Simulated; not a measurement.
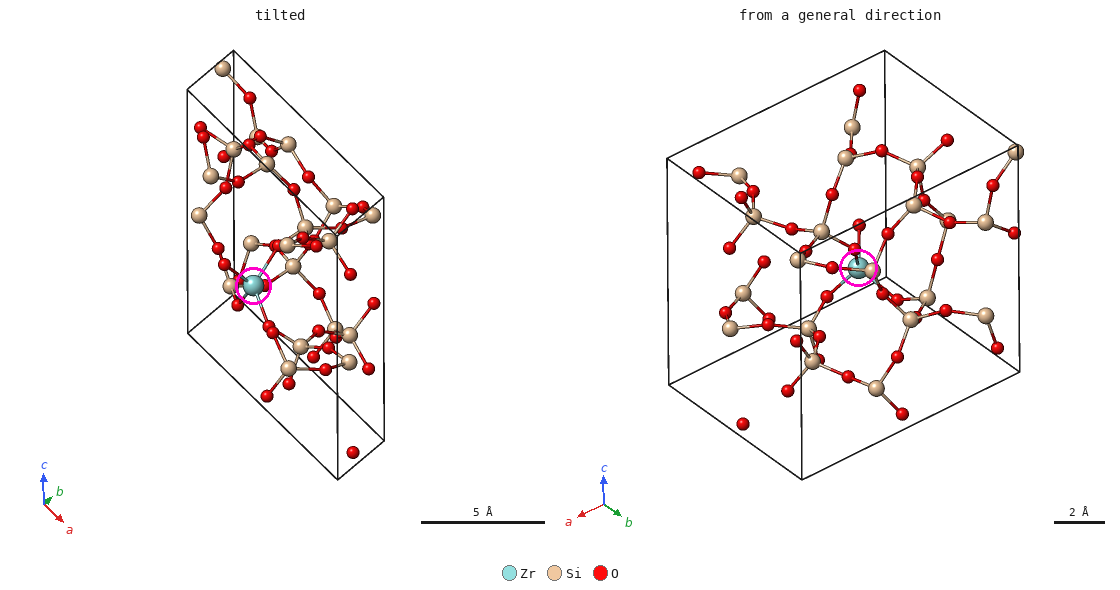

We look at a ball-and-stick model of the crystal slightly off an axis and from a general direction. The supercell is drawn as a box. The host is SiO$_{2}$, in a cell of 48 sites, and the cell carries a charge of -1. A ring marks the defect's site.

How does this supercell depart from the perfect host?

Zirconium on a silicon site (a substitutional impurity). It is bonded to four O in a distorted tetrahedral arrangement at about 2.0 Å.

Computational set-up: unnamed code, DFT PBE, scalar-relativistic, plane waves, PAW, E_cut = 420 eV, a 2×2×2 k-point grid, Gaussian smearing of 0.01 eV, collinear spins.

Does the defect carry a magnetic moment?

Yes, a net moment of 1.0 μB per cell in this solution.

The atoms were relaxed in the host's cell with DFT PBE, scalar-relativistic, plane waves, PAW.

Cost: the PBE relaxation behind this (48 atoms in its input) took 19 min on 4 threads of Arm Neoverse V1, with a peak memory of 2.9 GiB. The machine was shared, and the program was a development build.
